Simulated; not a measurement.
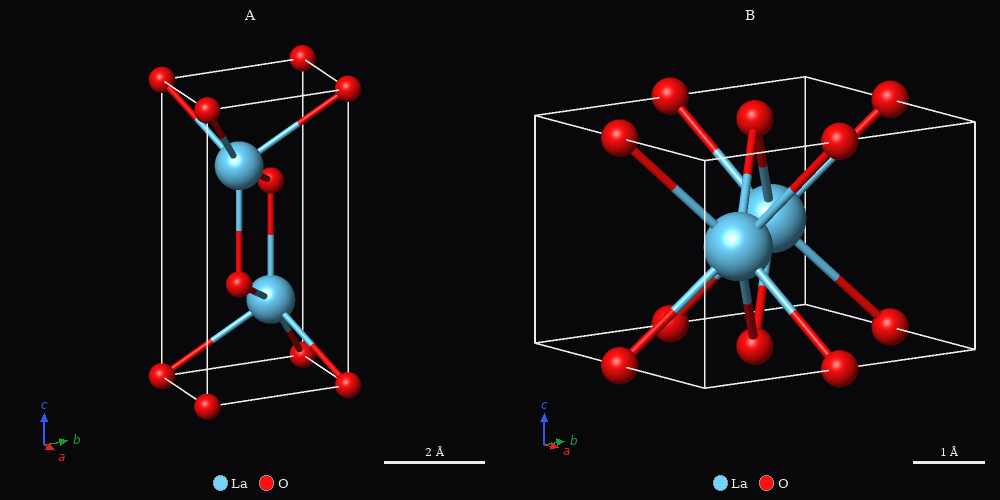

Two structures of La₂O₃, each relaxed (cell and atoms) at zero pressure; conventional cells in solid outline, small ones repeated, each panel with its own scale. Alike in all runs: unnamed code; functional PBEsol; potentials all-electron LAPW, scalar-relativistic; basis error allowed 0.002 eV/atom; occupations fermi-dirac, width 0.05 eV; no spin polarisation; no spin-orbit coupling.

Name the structure in each panel.

Answer. A: 5 atoms a cell on a primitive hexagonal lattice, P-3m1; B: 5 atoms a cell on a primitive hexagonal lattice, P6/mmm.

Rank them by energy, lowest first.

Answer. A, then B (+249 meV/atom), static energies at zero smearing.

Collect the results in a table.

Answer.
| panel | space group | E − E(lowest) (meV/atom) | volume (Å³/atom) | gap (eV) |
| --- | --- | --- | --- | --- |
| A | P-3m1 | 0 | 16.0 | 3.78 |
| B | P6/mmm | 249 | 22.4 | 1.39 |

The starts are database entries or structure types tried for this composition, and the most stable form need not be among them. Gaps are the least found among the computed k-points; where the band edges lie elsewhere, the true gap is smaller, at times by an eV.

Caveat: semilocal functionals give gaps below the measured ones.

Of two timed runs behind this (PBEsol cell relaxation; inputs of 5 atoms), the shorter took 25 s of wall time and the longer 78 s, on 4 threads of AMD EPYC 7R43 (Zen 3) or Intel Xeon Platinum 8375C (Ice Lake). Launch command: `dft run input.yaml --threads 4 --pin off --max-ram 14336MiB --backend cpu --events-out ev --progress --plain --runs-dir out`. The hosts were shared with other jobs. The program was a development build.
